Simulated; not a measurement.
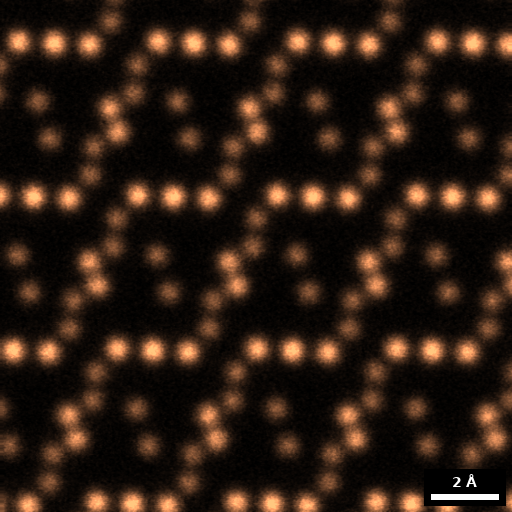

HAADF-like image of CsYCdSe₃ (Cmcm, No. 63) along [111]. Simulation: incoherent imaging, intensity Z^1.6 per atom, probe width 0.53 Å, thin sample. The probe carries 15 % of its weight in a tail 2.5 times as wide. Shot noise and a slight drift were added. Structure used: the geometry relaxed with DFT, PAW plane waves, pbe.

**Interpret the image.**

The columns repeat on an oblique net of 4.20 × 4.67 Å with an angle of 98° (plane group p2). The brightest columns hold 2 Y per repeat; in falling brightness follow 1 Cs (about 85 %), 1 Cd (about 70 %), 1 Se (about 40 %). Brightness is counted from the darkest point of the image. The shortest distance between visible columns is 0.75 Å in projection (between Cd columns). Along the beam the structure repeats every 20.30 Å (by the cell; the image doesn't show it).

```json
{"column": "Y", "atoms along the beam per repeat": "2 Y", "peak brightness": "100 %"}
{"column": "Cs", "atoms along the beam per repeat": "1 Cs", "peak brightness": "85 %"}
{"column": "Cd", "atoms along the beam per repeat": "1 Cd", "peak brightness": "70 %"}
{"column": "Se", "atoms along the beam per repeat": "1 Se", "peak brightness": "40 %"}
```

Run time: the run behind this (12 atoms in its input) took 4.4 min (wall time) on 2 threads of AMD EPYC 7R43 (Zen 3), with a peak memory of 1.3 GiB. Command: `dft run input.yaml --threads 2 --pin off --max-ram 2560MiB --backend cpu --events-out ev --progress --plain --runs-dir out`. The host was shared, so the time is rough. The program was a development build.
